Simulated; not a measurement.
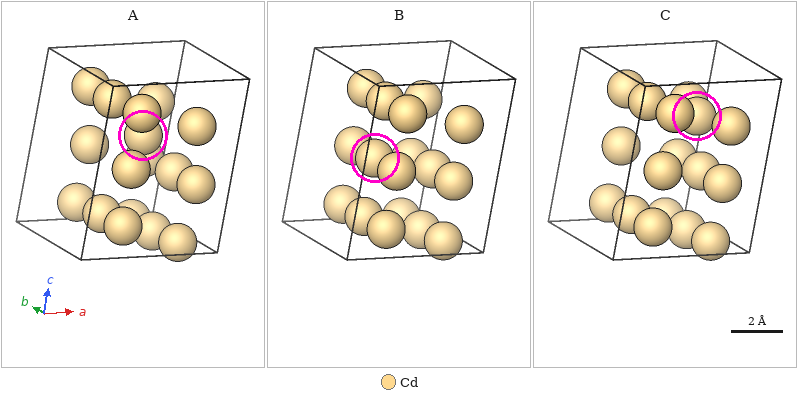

3 geometries from a converged minimum-energy path of a defect cell of composition Cd with a Cd vacancy (17 atoms in the cell), shuffled. A spheres-only model of the reduced simulation cell (origin moved), seen slightly off an axis. The moving atom is ringed, with any periodic copies. Lengths and directions refer to the drawn axes.

The calculation used DFT, PAW plane waves, PBE. Run with plane-wave cutoff 420 eV; k-point mesh 2 × 2 × 3; Fermi-Dirac smearing 0.05 eV; 5 movable images; climbing image; force threshold 0.05 eV/Å; iteration limit 40.

### One of them is the converged climbing image. Which?

A. In order along the path, whose images run from 0 to 6: C (image 1, +0.006 eV), A (image 3, +0.110 eV), B (image 6, 0.000 eV). It is a vacancy jump: a nearby atom moves into the empty site and leaves its own site empty. A Cd atom travels furthest, 3.33 Å from end to end, roughly along [−3 −1 −2], on a path that bends up to 0.18 Å away from the straight line. At the highest image its nearest neighbour (Cd) is 2.94 Å away, against 2.97 Å at the start, and the surrounding atoms stand up to 0.38 Å off the mean of their end positions.

Limits of the set-up: the periodic images lie only 5.7 Å apart, so the values are limited by the cell's size.

The run took 22 min on 4 threads of Arm Neoverse N1, with other jobs on the host, peak memory 3.7 GiB.
